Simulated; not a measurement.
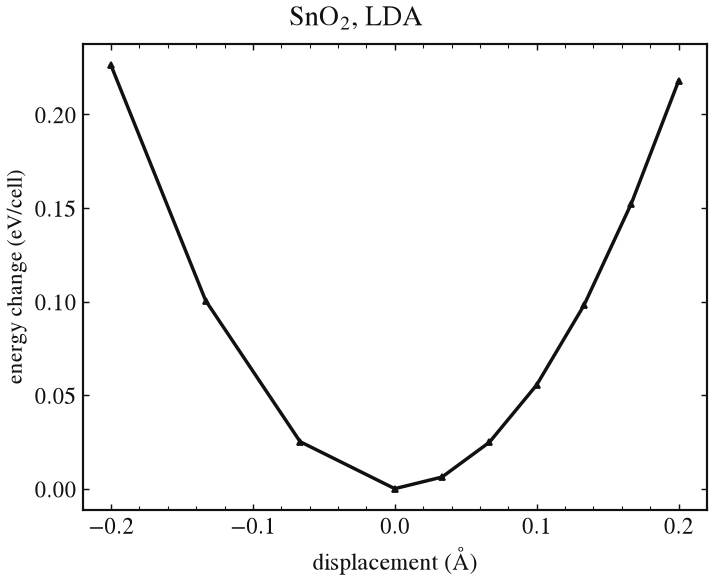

The picture above shows the energy change against displacement for SnO₂, space group R-3m (No. 166).

Starting cell:
```xyz
12
Lattice="-3.2078 -1.8520 4.0814 3.2078 -1.8520 4.0814 0.0000 3.7041 4.0814" Properties=species:S:1:pos:R:3 pbc="T T T"
Sn    0.0000    0.0000    6.1221
Sn    0.0000   -1.8520   10.2035
Sn   -1.6039   -2.7781    6.1221
Sn    1.6039   -2.7781    6.1221
O     0.0000    0.0000    3.0021
O     0.0000   -1.8520    7.0835
O    -1.6039    0.9260    7.0835
O     1.6039    0.9260    7.0835
O     0.0000    0.0000    9.2420
O     0.0000    1.8520    5.1606
O     1.6039   -0.9260    5.1606
O    -1.6039   -0.9260    5.1606
```

Calculation: one atom of a crystal moved along a line, all else fixed, by plane-wave density functional theory with PAW datasets, free energies less that of the undisturbed cell, pressure positive in compression; scalar-relativistic. Level: LDA, no spin polarisation.

- wave cutoff: 420 eV
- k mesh: 6×6×6
- occupations: Gaussian
- smearing width: 0.05 eV
- k shift: (0, 0, 0) (mesh steps)
- start: relaxed
- moved atom: 5
- direction: (0, 0, 1) (Cartesian unit vector)

From this curve and the settings, what does the calculation give for the force along the direction (sum over moved atoms), pressure and gap on the k mesh at the same points?

The force along the direction (sum over moved atoms) falls from 2.26 eV/Å at displacement −0.2000 Å to −2.13 eV/Å at 0.2000 Å, and changes sign near 0.000 Å. The pressure falls from 2.702 GPa at displacement −0.2000 Å to −1.878 GPa at 0.2000 Å, and changes sign near −0.001 Å. The gap on the k mesh stays open and runs from 1.611 eV at displacement −0.2000 Å to 1.324 eV at 0.2000 Å.

```json
{"displacement (Å)": "-0.2000", "force along the direction (sum over moved atoms) (eV/Å)": "2.26", "pressure (GPa)": "2.702", "gap on the k mesh (eV)": "1.611"}
{"displacement (Å)": "-0.1333", "force along the direction (sum over moved atoms) (eV/Å)": "1.51", "pressure (GPa)": "1.712", "gap on the k mesh (eV)": "1.600"}
{"displacement (Å)": "-0.0667", "force along the direction (sum over moved atoms) (eV/Å)": "0.75", "pressure (GPa)": "0.808", "gap on the k mesh (eV)": "1.584"}
{"displacement (Å)": "0.0000", "force along the direction (sum over moved atoms) (eV/Å)": "0.00", "pressure (GPa)": "-0.008", "gap on the k mesh (eV)": "1.555"}
{"displacement (Å)": "0.0333", "force along the direction (sum over moved atoms) (eV/Å)": "-0.37", "pressure (GPa)": "-0.380", "gap on the k mesh (eV)": "1.525"}
{"displacement (Å)": "0.0667", "force along the direction (sum over moved atoms) (eV/Å)": "-0.74", "pressure (GPa)": "-0.730", "gap on the k mesh (eV)": "1.487"}
{"displacement (Å)": "0.1000", "force along the direction (sum over moved atoms) (eV/Å)": "-1.10", "pressure (GPa)": "-1.054", "gap on the k mesh (eV)": "1.445"}
{"displacement (Å)": "0.1333", "force along the direction (sum over moved atoms) (eV/Å)": "-1.45", "pressure (GPa)": "-1.353", "gap on the k mesh (eV)": "1.404"}
{"displacement (Å)": "0.1667", "force along the direction (sum over moved atoms) (eV/Å)": "-1.80", "pressure (GPa)": "-1.628", "gap on the k mesh (eV)": "1.364"}
{"displacement (Å)": "0.2000", "force along the direction (sum over moved atoms) (eV/Å)": "-2.13", "pressure (GPa)": "-1.878", "gap on the k mesh (eV)": "1.324"}
```

Timing: 10 of the runs behind this (LDA single point; inputs of 12 atoms) took 24 to 34 s of wall time each (median 30 s), on one thread of Arm Neoverse V2. Launch command: `dft run input.yaml --threads 1 --pin off --max-ram 2560MiB --backend cpu --events-out ev --progress --plain --runs-dir out`. The hosts were shared with other jobs. The program was a development build.
